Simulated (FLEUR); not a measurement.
## CdCl₂: 7 runs along one coordinate

System: CdCl₂ (3 atoms in the cell).
Method: Kohn-Sham DFT of a periodic cell, PBEsol, all-electron, no spin polarisation (FLEUR MaX-R8.1 (later development tree)).

The 7 runs differ only in the geometry, by an even scaling of the cell at fixed fractional positions. The structure derives from an entry of the Crystallography Open Database.

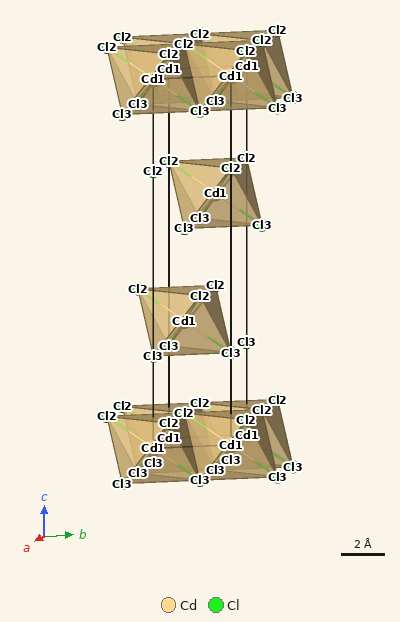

Figure 1. The structure of run 4 (polyhedral view of the cell 3 times as large as that of the calculation, set on its symmetry axes, seen slightly off an axis; polyhedra are completed across the faces of the cell; atoms are numbered from 1 in the order of the input). An atom can appear more than once, as a periodic image.

**Input of run 4**
```
<?xml version="1.0" encoding="UTF-8" standalone="no"?>
<fleurInput fleurInputVersion="0.39">
   <comment>
      CdCl2                                                                                               
   </comment>
   <calculationSetup>
      <cutoffs Kmax="5.08" Gmax="15.7" GmaxXC="15.7" numbands="0"/>
      <scfLoop itmax="60" minDistance="0.00001" maxIterBroyd="15" imix="Anderson" alpha="0.05" precondParam="0.0" spinf="2.0" sdNocoIR="T"/>
      <coreElectrons ctail="T" frcor="F" kcrel="0" coretail_lmax="0"/>
      <xcFunctional name="PBEs" relativisticCorrections="F"/>
      <magnetism jspins="1"/>
      <soc l_soc="F" theta="0.0" phi="0.0" spav="F"/>
      <expertModes spex="0" secvar="F"/>
      <geometryOptimization l_f="F" forcealpha="1.0" forcemix="BFGS" epsdisp="0.00001" epsforce="0.00001"/>
      <ldaU l_linMix="F" mixParam="0.05" spinf="1.0"/>
   </calculationSetup>
   <cell>
      <bzIntegration valenceElectrons="34.0" mode="hist" fermiSmearingEnergy="0.00183747">
         <kPointListSelection listName="default-1"/>
         <!-- k-points included here -->
         <xi:include xmlns:xi="http://www.w3.org/2001/XInclude" href="kpts.xml"> </xi:include>
      </bzIntegration>
      <!-- symmetry operations included here -->
      <xi:include xmlns:xi="http://www.w3.org/2001/XInclude" href="sym.xml"> </xi:include>
      <bulkLattice scale="1.0">
         <bravaisMatrix>
            <row-1>    3.6377227898549997     2.1002402319788618    10.9982060451719992</row-1>
            <row-2>   -3.6377227898549997     2.1002402319788618    10.9982060451719992</row-2>
            <row-3>    0.0000000000000000    -4.2004804639577236    10.9982060451719992</row-3>
         </bravaisMatrix>
      </bulkLattice>
   </cell>
   <atomSpecies>
      <species name="Cadmium (Cd)" element="Cd" atomicNumber="48">
         <mtSphere radius="2.58" gridPoints="879" logIncrement="0.015"/>
         <atomicCutoffs lmax="10" lnonsphr="10"/>
         <electronConfig flipSpins="F">
            <coreConfig>(1s1/2) (2s1/2) (2p1/2) (2p3/2) (3s1/2) (3p1/2) (3p3/2) (3d3/2) (3d5/2)</coreConfig>
            <valenceConfig>(4s1/2) (4p1/2) (4p3/2) (5s1/2) (4d3/2) (4d5/2)</valenceConfig>
         </electronConfig>
         <energyParameters s="5" p="5" d="4" f="4"/>
         <lo type="SCLO" l="0" n="4" eDeriv="0"/>
         <lo type="SCLO" l="1" n="4" eDeriv="0"/>
         <lo type="SCLO" l="1" n="4" eDeriv="1"/>
         <lo type="SCLO" l="2" n="4" eDeriv="2"/>
         <lo type="SCLO" l="3" n="4" eDeriv="2"/>
      </species>
      <species name="Chlorine (Cl)" element="Cl" atomicNumber="17">
         <mtSphere radius="1.93" gridPoints="659" logIncrement="0.018"/>
         <atomicCutoffs lmax="8" lnonsphr="8"/>
         <electronConfig flipSpins="F">
            <coreConfig>(1s1/2) (2s1/2) (2p1/2) (2p3/2)</coreConfig>
            <valenceConfig>(3s1/2) (3p1/2) (3p3/2)</valenceConfig>
            <stateOccupation state="(3p1/2)" spinUp="0.833333" spinDown="0.833333"/>
            <stateOccupation state="(3p3/2)" spinUp="1.666667" spinDown="1.666667"/>
         </electronConfig>
         <energyParameters s="3" p="3" d="3" f="4"/>
         <lo type="SCLO" l="0" n="3" eDeriv="2"/>
         <lo type="SCLO" l="1" n="3" eDeriv="2"/>
         <lo type="SCLO" l="2" n="3" eDeriv="2"/>
         <lo type="SCLO" l="3" n="4" eDeriv="2"/>
      </species>
   </atomSpecies>
   <atomGroups>
      <atomGroup species="Cadmium (Cd)">
         <relPos label="                   1">.0000000000 .0000000000 .0000000000</relPos>
         <force calculate="T" relaxXYZ="TTT"/>
      </atomGroup>
      <atomGroup species="Chlorine (Cl)">
         <relPos label="                   2">-1.000/4.000 -1.000/4.000 -1.000/4.000</relPos>
         <relPos label="                   3">1.000/4.000 1.000/4.000 1.000/4.000</relPos>
         <force calculate="T" relaxXYZ="TTT"/>
      </atomGroup>
   </atomGroups>
   <output dos="F" band="F" slice="F">
      <checks vchk="F" cdinf="F"/>
      <bandDOS minEnergy="-.5*Htr" maxEnergy="0.5*Htr" sigma="0.015" storeEVData="T"/>
      <vacuumDOS vacdos="F" integ="F" star="F" nstars="0" locx1="0.0" locy1="0.0" locx2="0.0" locy2="0.0" nstm="0" tworkf="0.0"/>
      <unfoldingBand unfoldBand="F" supercellX="1" supercellY="1" supercellZ="1"/>
      <plotting iplot="0" polar="F">
         <plot TwoD="T" vec1="  1.0  0.0  0.0" vec2="  0.0  1.0  0.0" vec3="  0.0  0.0  1.0" zero="  0.0  0.0  0.0" file="plot"/>
      </plotting>
      <chargeDensitySlicing numkpt="0" minEigenval="0.0" maxEigenval="0.0" nnne="0" pallst="F"/>
      <specialOutput eonly="F"/>
      <moessbauerParams electricFieldGradient="T" isomerShift="T" coreHyperfine="T" valenceHyperfine="T"/>
      <magneticCircularDichroism mcd="F" energyLo="-10.0" energyUp="0.0"/>
   </output>
  <!-- We include the file relax.xml here to enable relaxations (see documentation) -->
  <xi:include xmlns:xi="http://www.w3.org/2001/XInclude" href="relax.xml"> <xi:fallback/> </xi:include>
</fleurInput>
```

Command:
```bash
inpgen -f crystal.txt -profile fastHighL; mpirun -n 4 fleur_MPI -pe_per_kpt 1
```

Run 6 has the same physical settings and fractional positions; its lattice vectors (Å) are:
```
   1.950332    1.126025    5.896588
  -1.950332    1.126025    5.896588
   0.000000   -2.252049    5.896588
```

**Results, with one run withheld**

| run | volume per atom (Å³) | free energy per atom, from the lowest run given (meV) | gap on the mesh (eV) |
| --- | --- | --- | --- |
| 1 | 23.409 | 4.82 | 3.50 |
| 2 | 23.907 | 0.58 | 3.42 |
| 3 | 24.405 | 0.00 | 3.34 |
| 4 | 24.903 | 2.66 | 3.27 |
| 5 | 25.401 | 8.19 | 3.20 |
| 6 | 25.899 | ? | ? |
| 7 | 26.397 | 26.61 | 3.07 |

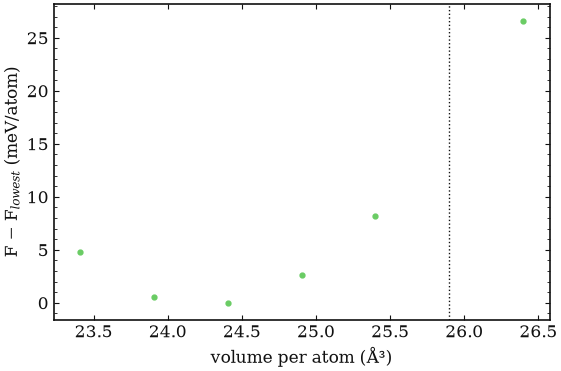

Figure 2. Free energy per atom of the runs given; the dotted line marks run 6.

What should run 6 give?

A cubic polynomial in V^(−2/3) (the Birch–Murnaghan form), fitted to the 6 runs given, misses them by under 0.01 meV per atom. With x = V^(−2/3) − 0.11789 Å⁻², it reads F = 1.2375 − 1883.9 x + 6.1977e+05 x² + 2.2686e+06 x³ (meV per atom). At run 6 it gives 16.27 meV per atom, and the run itself gives 16.27. The fit has its minimum at 24.239 Å³ per atom, where V d²F/dV² gives 52.8 GPa. Cell shape and fractional positions are held, so this is the stiffness under even scaling; the relaxed bulk modulus wasn't computed and can be far lower in a crystal of layers, chains or molecules like this one. The gap on the mesh goes, without turning, from 3.50 eV in run 1 to 3.07 eV in run 7; run 6 has 3.13 eV. These are gaps of this functional on this mesh, which can miss the band edges; they aren't the measured gap.

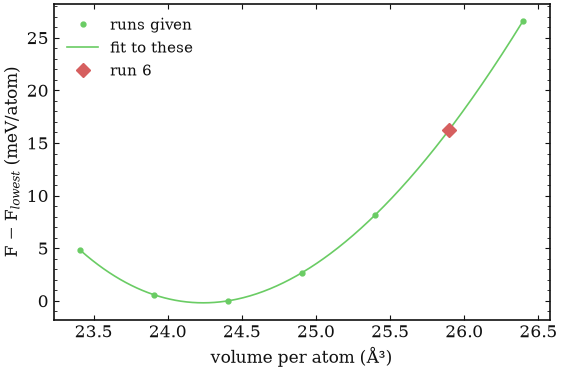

Figure 3. The fit and the withheld run.

**Output (run 6)**
```
Welcome to FLEUR        (www.flapw.de)
      MaX-Release 8.1          (www.max-centre.eu)

 ========== k-point set info ==========
 Selected k-point list: default-1
 k-point list type: mesh
 8 x 8 x 8
 Number of k points: 65

 ------------Calculation Setup---------------------------
 Number of MPI-tasks      :            4
 Number of PE/node        :            4
 Number of OMP-threads    :            1
 Using exactly            1  PE per kpt
 Using exactly            1  PE per kpt
 Using exactly            1  PE per kpt
 k-points in parallel     :            4
 pe's per k-point         :            1
 No of k-point loops      :           16
 Info/Warning             : your k-point parallelism is not fully load-balanced
 Using exactly            1  PE per kpt
 Eigenvalue solver        :       lapack
 Number of basis functions:         1279
 Approximate size of matrices (H+S) per k-point:         0.024 GB
 --------------------------------------------------------

 Iteration:     1   Distance:       6.13214096 me/bohr^3

 Iteration:     2   Distance:       5.51034944 me/bohr^3

 Iteration:     3   Distance:       3.17937997 me/bohr^3

 Iteration:     4   Distance:       1.53114456 me/bohr^3

 Iteration:     5   Distance:       1.00034592 me/bohr^3

 Iteration:     6   Distance:       0.25179352 me/bohr^3

 Iteration:     7   Distance:       0.20868899 me/bohr^3

 Iteration:     8   Distance:       0.04509196 me/bohr^3

 Iteration:     9   Distance:       0.01552625 me/bohr^3

 Iteration:    10   Distance:       0.01163415 me/bohr^3

 Iteration:    11   Distance:       0.00167140 me/bohr^3

 Iteration:    12   Distance:       0.00159131 me/bohr^3

 Iteration:    13   Distance:       0.00015257 me/bohr^3

 Iteration:    14   Distance:       0.00001780 me/bohr^3

 Iteration:    15   Distance:       0.00001365 me/bohr^3

 Iteration:    16   Distance:       0.00001262 me/bohr^3

 Iteration:    17   Distance:       0.00000577 me/bohr^3

 ********************************************************************
 Run finished successfully
 Stop message:
   all done
 ********************************************************************
```

Wall time of the runs with 3 atoms in the input: PBEsol single point, 3.9 min; PBEsol equation of state (6 runs), 3.5 to 4.2 min each. They ran on 4 MPI ranks of Arm Neoverse V1. This isn't a like-for-like benchmark. The hosts were shared with other jobs.
